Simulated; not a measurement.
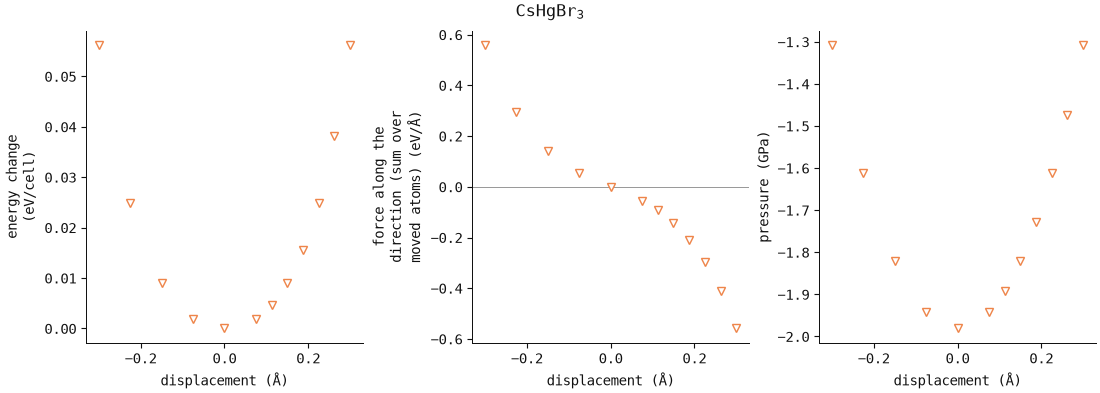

Method: all atoms of one element of a crystal moved along a line, all else fixed, by plane-wave density functional theory with PAW datasets, free energies less that of the undisturbed cell, pressure positive in compression; scalar-relativistic. Level: r2SCAN, no spin polarisation.

wave cutoff 500 eV; k mesh 8×8×8; occupations Gaussian; smearing width 0.15 eV; k shift (0, 0, 0) (mesh steps); start as given; moved element Br; direction (0, 0, 1) (Cartesian unit vector).

The given structure:
```xyz
5
Lattice="5.7700 0.0000 0.0000 0.0000 5.7700 0.0000 0.0000 0.0000 5.7700" Properties=species:S:1:pos:R:3 pbc="T T T"
Cs    0.0000    0.0000    0.0000
Hg    2.8850    2.8850    2.8850
Br    0.0000    2.8850    2.8850
Br    2.8850    0.0000    2.8850
Br    2.8850    2.8850    0.0000
```

Energy change, force along the direction (sum over moved atoms) and pressure against displacement for CsHgBr₃, space group Pm-3m (No. 221).

The points at displacement −0.225, −0.075, 0.15 and 0.3 follow from computed ones by symmetry.

The energy rises on both sides of the starting structure, which is therefore the lowest of these points. The energy change is 0.0562 eV/cell at displacement −0.3000 Å and 0.0562 eV/cell at 0.3000 Å; the lowest computed point is at displacement 0.0000 Å (0.0000 eV/cell), and no other minimum shows. The force along the direction (sum over moved atoms) falls from 0.56 eV/Å at displacement −0.3000 Å to −0.56 eV/Å at 0.3000 Å, and changes sign near 0.000 Å. The pressure goes from −1.308 GPa at displacement −0.3000 Å to −1.308 GPa at 0.3000 Å, not monotonically, with a low of −1.981 GPa at 0.0000 Å. The harmonic force constant k (E = k x²/2 near the start) is 0.656 eV/Å².

Keep in mind: reference crystal is not relaxed.

Time and hardware: 8 of the runs behind this (r2SCAN single point; inputs of 5 atoms) took 32 s to 2.3 min of wall time each (median 1.9 min), on one thread of Arm Neoverse V1 or Arm Neoverse V2. Launch command: `dft run input.yaml --threads 1 --pin off --max-ram 2560MiB --backend cpu --events-out ev --progress --plain --runs-dir out`. The hosts were shared, and the program was a development build.
